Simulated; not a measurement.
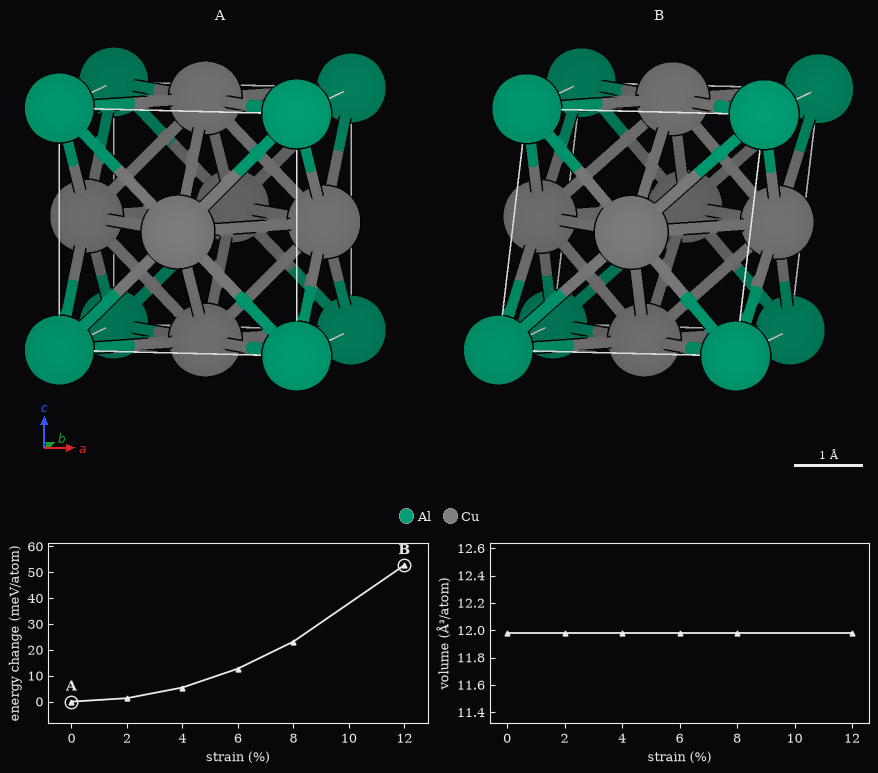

Members of a series of calculations on solid AlCu$_{3}$ (set up in Pm-3m), marked on the first curve. The picture is a ball-and-stick view of the cell of the calculation, seen slightly off an axis.

Method: DFT PBEsol, scalar-relativistic, plane waves, PAW. (plane-wave cutoff 420 eV; k-point mesh 14 × 14 × 14; occupations gaussian; smearing width 0.1 eV; no spin polarisation)

Describe the series.

Answer. Shear of c along a, cell held, atoms relaxed. A (strain 0.0 %): energy change 0.0 meV/atom, volume 11.98 Å³ per atom. B (strain 12.0 %): energy change 52.7 meV/atom, volume 11.98 Å³ per atom. The rest compares A with B. The drawn cell changes at constant volume: a = b unchanged at 3.632 Å, c 3.632 → 3.658 Å (+0.7 %), β 90.0° → 83.2°. Some distances before and after: Al–Cu 2.568 → 2.419 to 2.727 Å, Cu–Cu 2.568 → 2.419 to 2.727 Å.

Cost: 6 of the runs behind this (PBEsol single point; inputs of 4 atoms) needed 11 to 98 s of wall time each (median 71 s), on one thread of Arm Neoverse V2. The hosts were shared, so the times are rough. The program was a development build.
